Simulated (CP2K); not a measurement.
# AlCu3 (Fm-3m) in CP2K: equation of state

Aim: energy against volume of AlCu3 in PBEsol, for its equilibrium volume and stiffness.

Program: CP2K 2026.2. These are calculated values, not measurements. Logs are shortened: lines on timing, memory, paths and dates and some standing lists are left out, and cuts for length are marked.

### 1 The structure

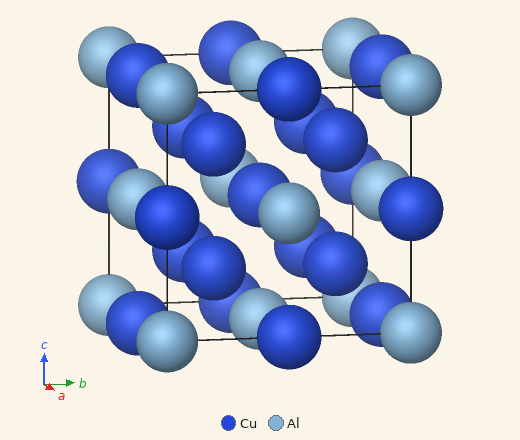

The structure, seen slightly off an axis (copper blue, aluminium light blue).

The cell comes from a database or a generator and needn't be the stable form of this composition.

### 2 Single point, PBEsol, 12.04 Å³/atom

alcu3_eos.inp reads:

```
&GLOBAL
  PROJECT alcu3_eos
  RUN_TYPE ENERGY_FORCE
  PRINT_LEVEL LOW
&END GLOBAL
&FORCE_EVAL
  METHOD QS
  STRESS_TENSOR ANALYTICAL
  &DFT
    BASIS_SET_FILE_NAME BASIS_MOLOPT_UZH
    POTENTIAL_FILE_NAME POTENTIAL_UZH
    &MGRID
      CUTOFF 450
      REL_CUTOFF 60
      NGRIDS 5
    &END MGRID
    &QS
      METHOD GPW
      EPS_DEFAULT 1.0E-10
    &END QS
    &KPOINTS
      SCHEME MONKHORST-PACK 8 8 8
      GAMMA_CENTERED T
      SYMMETRY T
      SYMMETRY_BACKEND SPGLIB
    &END KPOINTS
    &SCF
      SCF_GUESS ATOMIC
      EPS_SCF 1.0E-6
      MAX_SCF 100
      ADDED_MOS 23
      CHOLESKY OFF
      EPS_EIGVAL 1.0E-7
      &DIAGONALIZATION ON
        ALGORITHM STANDARD
      &END DIAGONALIZATION
      &MIXING ON
        METHOD BROYDEN_MIXING
        ALPHA 0.4
        BETA 1.5
        NBUFFER 8
      &END MIXING
      &SMEAR ON
        METHOD FERMI_DIRAC
        ELECTRONIC_TEMPERATURE 580.23
      &END SMEAR
    &END SCF
    &XC
      &XC_FUNCTIONAL
        &GGA_X_PBE_SOL
        &END GGA_X_PBE_SOL
        &GGA_C_PBE_SOL
        &END GGA_C_PBE_SOL
      &END XC_FUNCTIONAL
    &END XC
    &PRINT
      &KPOINTS ON
      &END KPOINTS
      &MULLIKEN ON
      &END MULLIKEN
      &MO ON
        ENERGIES T
        OCCUPATION_NUMBERS T
        &EACH
          QS_SCF 0
        &END EACH
        ADD_LAST NUMERIC
      &END MO
    &END PRINT
  &END DFT
  &SUBSYS
    &CELL
      A 4.0842643075 0.0000000000 0.0000000000
      B 2.0421321538 3.5370766461 0.0000000000
      C 2.0421321538 1.1790255487 3.3347878427
      PERIODIC XYZ
    &END CELL
    &COORD
      SCALED
      Cu  0.7500000000 0.7500000000 0.7500000000
      Cu  0.2500000000 0.2500000000 0.2500000000
      Cu  0.5000000000 0.5000000000 0.5000000000
      Al  0.0000000000 0.0000000000 0.0000000000
    &END COORD
    &KIND Cu
      BASIS_SET TZVP-MOLOPT-PBE-GTH-q11
      POTENTIAL GTH-PBE-q11
    &END KIND
    &KIND Al
      BASIS_SET TZVP-MOLOPT-PBE-GTH-q3
      POTENTIAL GTH-PBE-q3
    &END KIND
    &PRINT
      &ATOMIC_COORDINATES ON
      &END ATOMIC_COORDINATES
      &CELL ON
      &END CELL
    &END PRINT
  &END SUBSYS
  &PRINT
    &FORCES ON
    &END FORCES
    &STRESS_TENSOR ON
    &END STRESS_TENSOR
  &END PRINT
&END FORCE_EVAL
```

Potentials or basis: POTENTIAL_UZH Cu GTH-PBE-q11, Al GTH-PBE-q3; TZVP-MOLOPT-PBE-GTH basis.

On the command line:

```sh
OMP_NUM_THREADS=1 mpirun -n 3 cp2k.psmp -i alcu3_eos.inp -o alcu3_eos.out
```

alcu3_eos.out:

```text

 CP2K| version string:                                       CP2K version 2026.2
 CP2K| Input file name                                             alcu3_eos.inp

 GLOBAL| Force Environment number                                              1
 GLOBAL| Basis set file name                                    BASIS_MOLOPT_UZH
 GLOBAL| Potential file name                                       POTENTIAL_UZH
 GLOBAL| MM Potential file name                                     MM_POTENTIAL
 GLOBAL| Coordinate file name                                      __STD_INPUT__
 GLOBAL| Method name                                                        CP2K
 GLOBAL| Project name                                                  alcu3_eos
 GLOBAL| Run type                                                   ENERGY_FORCE
 GLOBAL| FFT library                                                       FFTW3
[... 6 lines left out ...]
 GLOBAL| Total number of message passing processes                             3
 GLOBAL| Number of threads for this process                                    1
 GLOBAL| CPU model name           Intel(R) Xeon(R) Platinum 8259CL CPU @ 2.50GHz

 CELL| Volume [angstrom^3]:                                            48.175532
 CELL| Vector a [angstrom]:       4.084     0.000     0.000   |a| =     4.084264
 CELL| Vector b [angstrom]:       2.042     3.537     0.000   |b| =     4.084264
 CELL| Vector c [angstrom]:       2.042     1.179     3.335   |c| =     4.084264
 CELL| Angle (b,c), alpha [degree]:                                    60.000000
 CELL| Angle (a,c), beta  [degree]:                                    60.000000
 CELL| Angle (a,b), gamma [degree]:                                    60.000000
 CELL| Numerically orthorhombic:                                              NO
 CELL| Periodicity                                                           XYZ

 CELL_REF| Volume [angstrom^3]:                                        48.175532
 CELL_REF| Vector a [angstrom     4.084     0.000     0.000   |a| =     4.084264
 CELL_REF| Vector b [angstrom     2.042     3.537     0.000   |b| =     4.084264
 CELL_REF| Vector c [angstrom     2.042     1.179     3.335   |c| =     4.084264
 CELL_REF| Angle (b,c), alpha [degree]:                                60.000000
 CELL_REF| Angle (a,c), beta  [degree]:                                60.000000
 CELL_REF| Angle (a,b), gamma [degree]:                                60.000000
 CELL_REF| Numerically orthorhombic:                                          NO
 CELL_REF| Periodicity                                                       XYZ

[... 9 lines left out ...]

  Total number of            - Atomic kinds:                                   2
                             - Atoms:                                          4
                             - Shell sets:                                     4
                             - Shells:                                        37
                             - Primitive Cartesian functions:                 22
                             - Cartesian basis functions:                    138
                             - Spherical basis functions:                    119

  Maximum angular momentum of- Orbital basis functions:                        3
                             - Local part of the GTH pseudopotential:          0
                             - Non-local part of the GTH pseudopotential:      4

 MODULE QUICKSTEP: ATOMIC COORDINATES IN ANGSTROM

   Atom Kind Element         X             Y             Z       Z(eff)     Mass
      1    1 Cu   29      6.126396      3.537077      2.501091  11.0000  63.5460
      2    1 Cu   29      2.042132      1.179026      0.833697  11.0000  63.5460
      3    1 Cu   29      4.084264      2.358051      1.667394  11.0000  63.5460
      4    2 Al   13      0.000000      0.000000      0.000000   3.0000  26.9815

 SCF PARAMETERS         Density guess:                                    ATOMIC
[... 9 lines left out ...]
[... 29 lines left out ...]
  Core Hamiltonian energy:                                     67.47068909091287
  Hartree energy:                                              10.64234428419228
  Exchange-correlation energy:                                -23.59948695676691
  Electronic entropic energy:                                  -0.00010504542168
  Fermi energy:                                                 0.27450239823271

  Total energy:                                              -145.13309208336531
  Total energy (extrapolated to T->0):                       -145.13303956065448

 MO| EIGENVALUES AND OCCUPATION NUMBERS FOR K POINT 1
 MO|
 MO|  Index      Eigenvalue [a.u.]        Eigenvalue [eV]             Occupation
 MO|      1              -0.051651              -1.405484               2.000000
 MO|      2               0.051051               1.389173               2.000000
 MO|      3               0.103516               2.816809               2.000000
 MO|      4               0.103516               2.816809               2.000000
 MO|      5               0.121755               3.313132               2.000000
 MO|      6               0.122926               3.344999               2.000000
[... 268 lines left out ...]
 MO|     40               1.285679              34.985101               0.000000
 MO|     41               1.347991              36.680711               0.000000
 MO| Sum:                                                              38.000000
 MO| E(Fermi):            0.274502 a.u.          7.469590 eV
 MO| Band gap:            0.039429 a.u.          1.072907 eV

 MO| EIGENVALUES AND OCCUPATION NUMBERS FOR K POINT 7
 MO|
 MO|  Index      Eigenvalue [a.u.]        Eigenvalue [eV]             Occupation
 MO|      1               0.000378               0.010298               2.000000
 MO|      2               0.038308               1.042414               2.000000
 MO|      3               0.080437               2.188815               2.000000
 MO|      4               0.104675               2.848348               2.000000
 MO|      5               0.113381               3.085266               2.000000
 MO|      6               0.123589               3.363015               2.000000
[... 362 lines left out ...]
 MO|     40               1.279451              34.815633               0.000000
 MO|     41               1.328592              36.152828               0.000000
 MO| Sum:                                                              36.004010
 MO| E(Fermi):            0.274502 a.u.          7.469590 eV

 [... the levels of further k-points ...]

 !-----------------------------------------------------------------------------!
                     Mulliken Population Analysis

 #  Atom  Element  Kind  Atomic population                           Net charge
       1     Cu       1         11.284870                             -0.284870
       2     Cu       1         11.284906                             -0.284906
       3     Cu       1         10.775644                              0.224356
       4     Al       2          2.654581                              0.345419
 # Total charge                             36.000000                  0.000000

 !-----------------------------------------------------------------------------!

 ENERGY| Total FORCE_EVAL ( QS ) energy [hartree]           -145.133091954739768

 FORCES| Atomic forces [hartree/bohr]
 FORCES|   Atom     x               y               z               |f|
 FORCES|      1  1.97314786E-07  1.28917882E-07  1.05024812E-07   2.58037121E-07
 FORCES|      2 -1.96998840E-07 -1.28783582E-07 -1.21341273E-07   2.64797013E-07
 FORCES|      3  1.75364900E-09  2.61775510E-09  1.55152349E-08   1.58319437E-08
 FORCES|      4 -2.09372955E-09 -2.44070916E-09  5.38492439E-10   3.26048136E-09
 FORCES| Sum    -2.41346288E-11  3.11345661E-10 -2.62733624E-10
 FORCES| Total atomic force                                       4.08102387E-10

 STRESS| Analytical stress tensor [bar]
 STRESS|                        x                   y                   z
 STRESS|      x        1.30173253485E+04  -1.22583030126E+02  -8.66975202154E+01
 STRESS|      y       -1.22583030126E+02   1.31592078079E+04  -4.94255634797E+01
 STRESS|      z       -8.66975202154E+01  -4.94255634797E+01   1.31957684692E+04
 STRESS| 1/3 Trace                                             1.31241005419E+04
 STRESS| Determinant                                           2.26007459957E+12

 STRESS| Eigenvectors and eigenvalues of the analytical stress tensor [bar]
 STRESS|                        1                   2                   3
 STRESS| Eigenvalues   1.29115904776E+04   1.32297021441E+04   1.32310090039E+04
 STRESS|      x           0.817604749332     -0.349407887587     -0.457642438987
 STRESS|      y           0.470891655026      0.863158899345      0.182257410573
 STRESS|      z           0.331335967104     -0.364514529990      0.870256073998
```

Wall time 5.3 min (3 MPI ranks of Intel Xeon Platinum 8259CL at 2.50GHz (Skylake/Cascade Lake), shared host).

What came out:

```yaml
Free_energy: -3949.2723 eV
Pressure: 1.3 GPa
Band_gap_on_the_k_mesh: none (metal or under the smearing width)
Mulliken_charges: Cu -0.28, +0.22; Al +0.35 e
```

Caveat: Mulliken charges move with the basis; the potentials were made for another functional, which shifts forces and pressure; the basis of atomic orbitals isn't converged, which shifts pressures, moduli and gaps.

### 3 Single point, PBEsol, 11.80 Å³/atom (volume scaled by 0.98)

alcu3_eos.inp: that of step 2 with these lines changed.

```diff
@@ -11,2 +11,3 @@
     POTENTIAL_FILE_NAME POTENTIAL_UZH
+    WFN_RESTART_FILE_NAME previous-RESTART.kp
     &MGRID
@@ -27,3 +28,3 @@
     &SCF
-      SCF_GUESS ATOMIC
+      SCF_GUESS RESTART
       EPS_SCF 1.0E-6
@@ -72,5 +73,5 @@
     &CELL
-      A 4.0842643075 0.0000000000 0.0000000000
-      B 2.0421321538 3.5370766461 0.0000000000
-      C 2.0421321538 1.1790255487 3.3347878427
+      A 4.0568523117 0.0000000000 0.0000000000
+      B 2.0284261559 3.5133371614 0.0000000000
+      C 2.0284261559 1.1711123871 3.3124060419
       PERIODIC XYZ
```

Potentials or basis: POTENTIAL_UZH Cu GTH-PBE-q11, Al GTH-PBE-q3; TZVP-MOLOPT-PBE-GTH basis.

On the command line:

```sh
OMP_NUM_THREADS=1 mpirun -n 3 cp2k.psmp -i alcu3_eos.inp -o alcu3_eos.out
```

It took 5.3 min on 3 MPI ranks of Intel Xeon Platinum 8259CL at 2.50GHz (Skylake/Cascade Lake), shared host.

It converged, with:

| Property | Result |
| --- | --- |
| Free energy | -3949.2545 eV |
| Pressure | 4.7 GPa |
| Band gap on the k mesh | none (metal or under the smearing width) |
| Mulliken charges | Cu -0.29, +0.24; Al +0.34 e |

Caveat: Mulliken charges move with the basis; the potentials were made for another functional, which shifts forces and pressure; the basis of atomic orbitals isn't converged, which shifts pressures, moduli and gaps.

### 4 Single point, PBEsol, 12.28 Å³/atom (volume scaled by 1.02)

alcu3_eos.inp: that of step 3 with these lines changed.

```diff
@@ -73,5 +73,5 @@
     &CELL
-      A 4.0568523117 0.0000000000 0.0000000000
-      B 2.0284261559 3.5133371614 0.0000000000
-      C 2.0284261559 1.1711123871 3.3124060419
+      A 4.1113132038 0.0000000000 0.0000000000
+      B 2.0556566019 3.5605016774 0.0000000000
+      C 2.0556566019 1.1868338925 3.3568731740
       PERIODIC XYZ
```

On the command line:

```sh
OMP_NUM_THREADS=1 mpirun -n 3 cp2k.psmp -i alcu3_eos.inp -o alcu3_eos.out
```

It took 5.4 min on 3 MPI ranks of Intel Xeon Platinum 8259CL at 2.50GHz (Skylake/Cascade Lake), shared host.

Results (log left out):

```yaml
Free_energy: -3949.2710 eV
Pressure: -1.7 GPa
Band_gap_on_the_k_mesh: none (metal or under the smearing width)
Mulliken_charges: Cu -0.28, +0.21; Al +0.35 e
```

Caveat: Mulliken charges move with the basis; the potentials were made for another functional, which shifts forces and pressure; the basis of atomic orbitals isn't converged, which shifts pressures, moduli and gaps.

### 5 Single point, PBEsol, 11.56 Å³/atom (volume scaled by 0.96)

alcu3_eos.inp: that of step 4 with these lines changed.

```diff
@@ -73,5 +73,5 @@
     &CELL
-      A 4.1113132038 0.0000000000 0.0000000000
-      B 2.0556566019 3.5605016774 0.0000000000
-      C 2.0556566019 1.1868338925 3.3568731740
+      A 4.0290647800 0.0000000000 0.0000000000
+      B 2.0145323900 3.4892724530 0.0000000000
+      C 2.0145323900 1.1630908177 3.2897176172
       PERIODIC XYZ
```

On the command line:

```sh
OMP_NUM_THREADS=1 mpirun -n 3 cp2k.psmp -i alcu3_eos.inp -o alcu3_eos.out
```

Wall time 5.1 min (3 MPI ranks of Intel Xeon Platinum 8259CL at 2.50GHz (Skylake/Cascade Lake), shared host).

The run converged. Its results:

| Quantity | Value |
| --- | --- |
| Free energy | -3949.2155 eV |
| Pressure | 8.4 GPa |
| Band gap on the k mesh | none (metal or under the smearing width) |
| Mulliken charges | Cu -0.30, +0.26; Al +0.33 e |

Caveat: Mulliken charges move with the basis; the potentials were made for another functional, which shifts forces and pressure; the basis of atomic orbitals isn't converged, which shifts pressures, moduli and gaps.

### 6 Single point, PBEsol, 12.53 Å³/atom (volume scaled by 1.04)

alcu3_eos.inp: that of step 5 with these lines changed.

```diff
@@ -73,5 +73,5 @@
     &CELL
-      A 4.0290647800 0.0000000000 0.0000000000
-      B 2.0145323900 3.4892724530 0.0000000000
-      C 2.0145323900 1.1630908177 3.2897176172
+      A 4.1380107908 0.0000000000 0.0000000000
+      B 2.0690053955 3.5836224660 0.0000000000
+      C 2.0690053955 1.1945408220 3.3786716626
       PERIODIC XYZ
```

Potentials or basis: POTENTIAL_UZH Cu GTH-PBE-q11, Al GTH-PBE-q3; TZVP-MOLOPT-PBE-GTH basis.

On the command line:

```sh
OMP_NUM_THREADS=1 mpirun -n 3 cp2k.psmp -i alcu3_eos.inp -o alcu3_eos.out
```

It took 6.3 min on 3 MPI ranks of Intel Xeon Platinum 8259CL at 2.50GHz (Skylake/Cascade Lake), shared host.

It converged, with:

```
Free energy            : -3949.2528 eV
Pressure               : -4.3 GPa
Band gap on the k mesh : none (metal or under the smearing width)
Mulliken charges       : Cu -0.27, +0.19; Al +0.36 e
```

Caveat: Mulliken charges move with the basis; the potentials were made for another functional, which shifts forces and pressure; the basis of atomic orbitals isn't converged, which shifts pressures, moduli and gaps.

### 7 Single point, PBEsol, 11.32 Å³/atom (volume scaled by 0.94)

alcu3_eos.inp: that of step 6 with these lines changed.

```diff
@@ -73,5 +73,5 @@
     &CELL
-      A 4.1380107908 0.0000000000 0.0000000000
-      B 2.0690053955 3.5836224660 0.0000000000
-      C 2.0690053955 1.1945408220 3.3786716626
+      A 4.0008885799 0.0000000000 0.0000000000
+      B 2.0004442900 3.4648711480 0.0000000000
+      C 2.0004442900 1.1549570493 3.2667118462
       PERIODIC XYZ
```

On the command line:

```sh
OMP_NUM_THREADS=1 mpirun -n 3 cp2k.psmp -i alcu3_eos.inp -o alcu3_eos.out
```

Wall time 5.4 min (3 MPI ranks of Intel Xeon Platinum 8259CL at 2.50GHz (Skylake/Cascade Lake), shared host).

Results (log left out):

```yaml
Free_energy: -3949.1526 eV
Pressure: 12.6 GPa
Band_gap_on_the_k_mesh: none (metal or under the smearing width)
Mulliken_charges: Cu -0.30, +0.28; Al +0.33 e
```

Caveat: Mulliken charges move with the basis; the potentials were made for another functional, which shifts forces and pressure; the basis of atomic orbitals isn't converged, which shifts pressures, moduli and gaps.

### 8 Single point, PBEsol, 12.77 Å³/atom (volume scaled by 1.06)

alcu3_eos.inp: that of step 7 with these lines changed.

```diff
@@ -73,5 +73,5 @@
     &CELL
-      A 4.0008885799 0.0000000000 0.0000000000
-      B 2.0004442900 3.4648711480 0.0000000000
-      C 2.0004442900 1.1549570493 3.2667118462
+      A 4.1643682581 0.0000000000 0.0000000000
+      B 2.0821841291 3.6064487023 0.0000000000
+      C 2.0821841291 1.2021495674 3.4001924445
       PERIODIC XYZ
```

On the command line:

```sh
OMP_NUM_THREADS=1 mpirun -n 3 cp2k.psmp -i alcu3_eos.inp -o alcu3_eos.out
```

Wall time 5.6 min (3 MPI ranks of Intel Xeon Platinum 8259CL at 2.50GHz (Skylake/Cascade Lake), shared host).

It converged, with:

```yaml
Free_energy: -3949.2193 eV
Pressure: -6.7 GPa
Band_gap_on_the_k_mesh: none (metal or under the smearing width)
Mulliken_charges: Cu -0.27, +0.18; Al +0.36 e
```

Caveat: Mulliken charges move with the basis; the potentials were made for another functional, which shifts forces and pressure; the basis of atomic orbitals isn't converged, which shifts pressures, moduli and gaps.

### 9 Equation of state, PBEsol

Potentials or basis: POTENTIAL_UZH Cu GTH-PBE-q11, Al GTH-PBE-q3; TZVP-MOLOPT-PBE-GTH basis.

No new run: the results of the series are fitted here.

Results:

- Equilibrium volume: 12.15 Å³/atom
- Bulk modulus: 152 GPa
- Pressure derivative of the bulk modulus: 4.6

Energy against volume, from the lowest point:
```csv
volume (Å³/atom),energy (meV/atom)
11.321,29.91
11.562,14.20
11.803,4.44
12.044,0.00
12.285,0.31
12.526,4.88
12.767,13.24
```

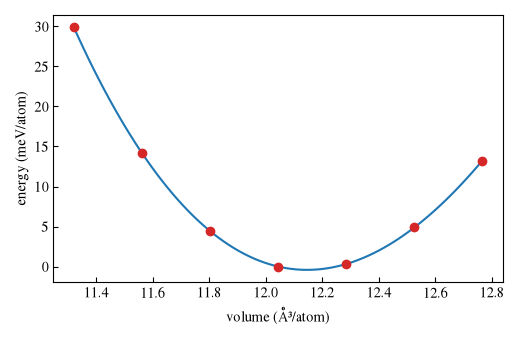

The points and the Birch-Murnaghan fit.

Caveat: the potentials were made for another functional, which shifts forces and pressure; the basis of atomic orbitals isn't converged, which shifts pressures, moduli and gaps.
